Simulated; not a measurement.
A series of calculations on Al16O23 and related structures

### Relaxation

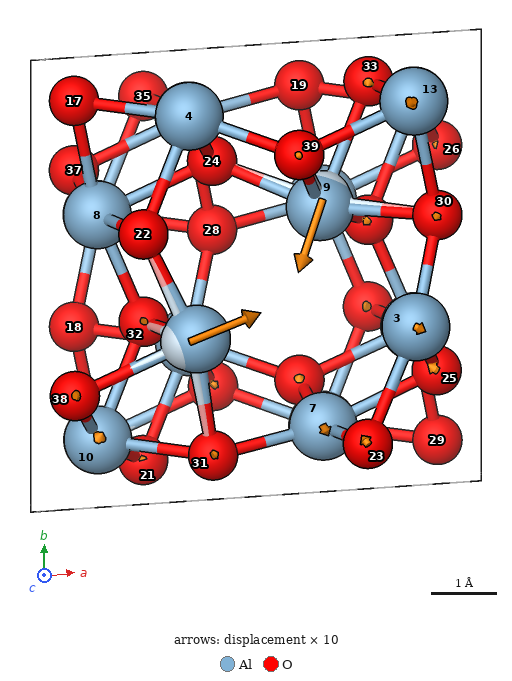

This is a relaxation of a defect cell of composition Al16O23. The starting structure is drawn faded, the final one solid; orange arrows show the displacements, 10 times their true length.

The picture is a ball-and-stick view of the cell of the calculation, seen along the c axis.

The calculation used an electronic-structure code, DFT, PBE, plane-wave PAW, default files, scalar-relativistic, frozen cores. (plane-wave cutoff 420 eV; k-point mesh 4 × 4 × 4; occupations fermi dirac; smearing width 0.01 eV; no spin polarisation; potentials kind: paw, frozen_core: stored; atoms relaxed in a fixed cell; force threshold 0.02 eV/Å; at most 50 steps)

Which element moves most?

Aluminium: up to 0.13 Å, against 0.02 Å for oxygen.

What did the optimiser do to the structure, and how much energy did it gain?

The energy falls by 0.123 eV per cell of the calculation in 4 accepted moves (5 points after the start). Largest force component: 0.81 eV/Å at the start, 0.013 eV/Å at the end. 1 step only repeated the SCF at the same geometry. The largest moves, 0.13 Å, are those of Al atoms. Largest moves by element: Al 0.13 Å, O 0.02 Å. The cell stays as it was. Near-neighbour distances that change, for instance: Al–O 1.973 → 2.086 Å, Al–O 1.973 → 1.944 Å, Al–O 1.854 → 1.875 Å, Al–O 1.973 → 1.987 Å. Bond angles that change, for instance: O–Al–O 164.3° → 158.4°, O–Al–O 164.3° → 159.8°, O–Al–O 90.7° → 86.9°. The run took 42 s on 4 threads of AMD EPYC 9R45 (Zen 5), with other jobs on the host, peak memory 1.9 GiB.

Limits of the set-up: the periodic images lie only 7.0 Å apart, so the values are limited by the cell's size.

### Relaxation

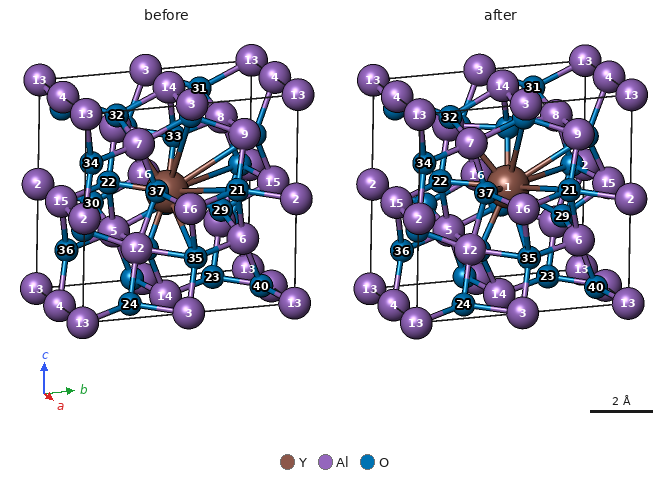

The structure of a defect cell of composition YAl₁₅O₂₄ before (left) and after (right) a relaxation, at one scale.

A ball-and-stick model of the cell of the calculation (origin shifted), seen slightly off an axis.

Level of theory: DFT, PBE, plane-wave PAW, default files, scalar-relativistic, frozen cores.

Input
```yaml
crystal:
  lattice:
    - [-4.7605, -2.7484759565, 4.3318666667]
    - [4.7605, -2.7484759565, 4.3318666667]
    - [0.0, 5.4969519129, 4.3318666667]
  atoms:
    - { symbol: "Y", position: [0.35216, 0.35216, 0.35216] }
    - { symbol: Al, position: [0.85216, 0.85216, 0.35216] }
    - { symbol: Al, position: [0.85216, 0.35216, 0.85216] }
    - { symbol: Al, position: [0.35216, 0.85216, 0.85216] }
    - { symbol: Al, position: [0.14784, 0.14784, 0.14784] }
    - { symbol: Al, position: [0.64784, 0.64784, 0.14784] }
    - { symbol: Al, position: [0.64784, 0.14784, 0.64784] }
    - { symbol: Al, position: [0.14784, 0.64784, 0.64784] }
    - { symbol: Al, position: [0.64784, 0.64784, 0.64784] }
    - { symbol: Al, position: [0.14784, 0.14784, 0.64784] }
    - { symbol: Al, position: [0.14784, 0.64784, 0.14784] }
    - { symbol: Al, position: [0.64784, 0.14784, 0.14784] }
    - { symbol: Al, position: [0.85216, 0.85216, 0.85216] }
    - { symbol: Al, position: [0.35216, 0.35216, 0.85216] }
    - { symbol: Al, position: [0.35216, 0.85216, 0.35216] }
    - { symbol: Al, position: [0.85216, 0.35216, 0.35216] }
    - { symbol: O, position: [0.59666, 0.40334, 0.75] }
    - { symbol: O, position: [0.09666, 0.90334, 0.75] }
    - { symbol: O, position: [0.09666, 0.40334, 0.25] }
    - { symbol: O, position: [0.59666, 0.90334, 0.25] }
    - { symbol: O, position: [0.75, 0.59666, 0.40334] }
    - { symbol: O, position: [0.25, 0.09666, 0.40334] }
    - { symbol: O, position: [0.25, 0.59666, 0.90334] }
    - { symbol: O, position: [0.75, 0.09666, 0.90334] }
    - { symbol: O, position: [0.40334, 0.75, 0.59666] }
    - { symbol: O, position: [0.90334, 0.25, 0.59666] }
    - { symbol: O, position: [0.90334, 0.75, 0.09666] }
    - { symbol: O, position: [0.40334, 0.25, 0.09666] }
    - { symbol: O, position: [0.40334, 0.59666, 0.25] }
    - { symbol: O, position: [0.90334, 0.09666, 0.25] }
    - { symbol: O, position: [0.90334, 0.59666, 0.75] }
    - { symbol: O, position: [0.40334, 0.09666, 0.75] }
    - { symbol: O, position: [0.25, 0.40334, 0.59666] }
    - { symbol: O, position: [0.75, 0.90334, 0.59666] }
    - { symbol: O, position: [0.75, 0.40334, 0.09666] }
    - { symbol: O, position: [0.25, 0.90334, 0.09666] }
    - { symbol: O, position: [0.59666, 0.25, 0.40334] }
    - { symbol: O, position: [0.09666, 0.75, 0.40334] }
    - { symbol: O, position: [0.09666, 0.25, 0.90334] }
    - { symbol: O, position: [0.59666, 0.75, 0.90334] }
kpoints:
  mp_grid: { grid: [4, 4, 4] }
scf:
  occupations: { method: fermi_dirac, width: 0.01 }
hamiltonian:
  xc: pbe
  pseudopotentials: { kind: paw, frozen_core: stored }
output:
  forces: true
  stress: true
  populations: true
  efg: { quadrupole_moments_barn: { Al: 0.1466, O: -0.02558 } }
  write_density: true
  write_potential: true
  elf: true
  volumetric_format: npy
relax:
  f_tol: 0.02
  max_steps: 50
```

Run as
```bash
dft run input.yaml --threads 4 --pin off --max-ram 8192MiB --backend cpu --events-out ev --progress --plain --runs-dir out
```

> Describe what moved and what it gained.

The energy falls by 5.124 eV per cell of the calculation in 5 geometry steps. The largest force component goes from 8.5 to 0.019 eV/Å. Y1 moves most: 0.33 Å along [1 1 1]. By element the largest moves are Y 0.33 Å, O 0.32 Å, Al 0.08 Å. The lattice vectors keep their values. Among the contacts that change: Y1–O17 3.429 → 3.058 Å, Y1–O19 1.973 → 2.289 Å, Y1–Al5 2.655 → 2.935 Å, Y1–O29 1.854 → 2.044 Å. Bond angles that change, for instance: O19–Y1–O37 164.3° → 146.5°, Y1–O37–Al16 132.2° → 117.4°, Al7–O37–Al12 132.2° → 145.8°. Cost: 57 s on 4 threads of Intel(R) Xeon(R) 6975P-C (Granite Rapids), on a shared host, peak memory 1.7 GiB.

Limits of the set-up: the periodic images lie only 7.0 Å apart, so the values are limited by the cell's size.

### Defect

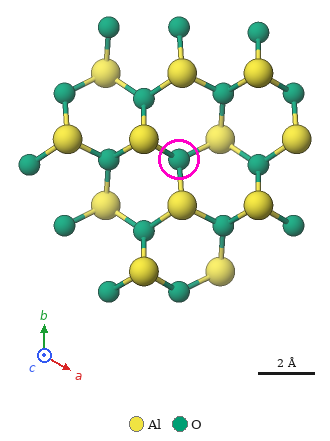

Perfect Al2O3. The picture is a ball-and-stick view of the atoms within 5.4 Å of one point, in a slice 3.4 Å thick across the line of sight, seen along the c axis.

Level of theory: DFT, PBE, plane-wave PAW, default files, scalar-relativistic, frozen cores. Settings: plane-wave cutoff 420 eV; k-point mesh 4 × 4 × 4; occupations fermi dirac; smearing width 0.01 eV; no spin polarisation. The axes drawn are those of the host's conventional cell.

An oxygen atom is taken out (a vacancy) at the ringed place, in charge state 0. The supercell has 40 sites, and the atoms are relaxed at the host's cell.

How do the neighbours respond?

Around the empty O site the host had 4 Al at 1.85 to 1.97 Å; after relaxation the nearest atoms are 4 Al at 1.73 to 2.00 Å. Of the host's atoms, an aluminium atom moves furthest from its site, by 0.13 Å. Relaxing the atoms from the host's sites lowers the energy by 0.12 eV.

The relaxed defect, seen from the same direction:

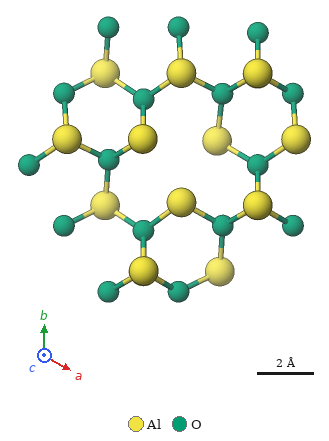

Limits of the set-up: the periodic images lie only 7.0 Å apart, so the values are limited by the cell's size.

### Defect

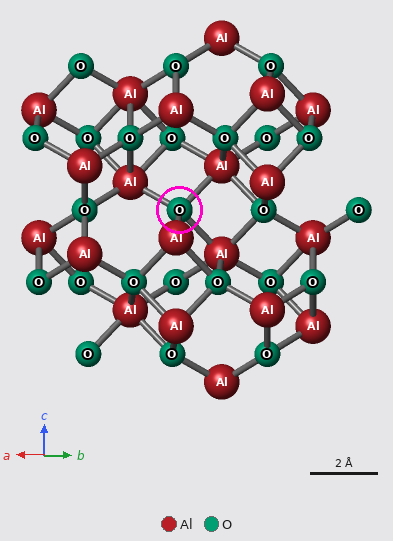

Perfect Al2O3. The picture is a ball-and-stick view of the atoms within 5.4 Å of one point, in a slice 3.4 Å thick across the line of sight, seen along [110].

Level of theory: DFT, PBE, plane-wave PAW, default files, scalar-relativistic, frozen cores. Settings: plane-wave cutoff 420 eV; k-point mesh 4 × 4 × 4; occupations fermi dirac; smearing width 0.01 eV; no spin polarisation. A uniform background neutralises the charged cell. The axes drawn are those of the host's conventional cell.

An oxygen atom is replaced by nitrogen at the ringed place, in charge state −1. The supercell has 40 sites, and the atoms are relaxed at the host's cell.

Question: Predict the relaxed surroundings of the defect.

Answer: In the host the O atom has 4 Al at 1.85 to 1.97 Å; the N atom ends with 4 Al at 1.82 to 1.89 Å. Of the host's atoms, an aluminium atom moves furthest from its site, by 0.06 Å. Relaxing the atoms from the host's sites lowers the energy by 0.53 eV.

The relaxed defect, seen from the same direction:

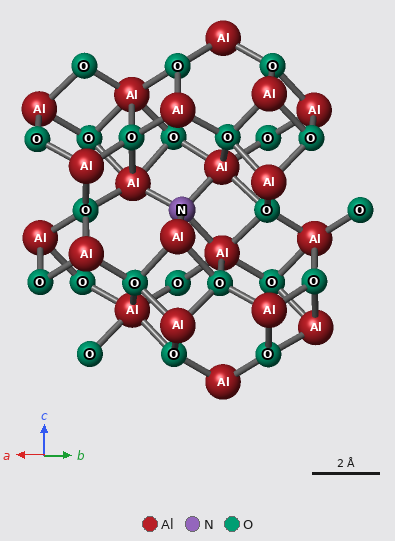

Limits of the set-up: the periodic images lie only 7.0 Å apart, so the values are limited by the cell's size; the cell is charged, on a uniform background, and energies carry no finite-size correction.
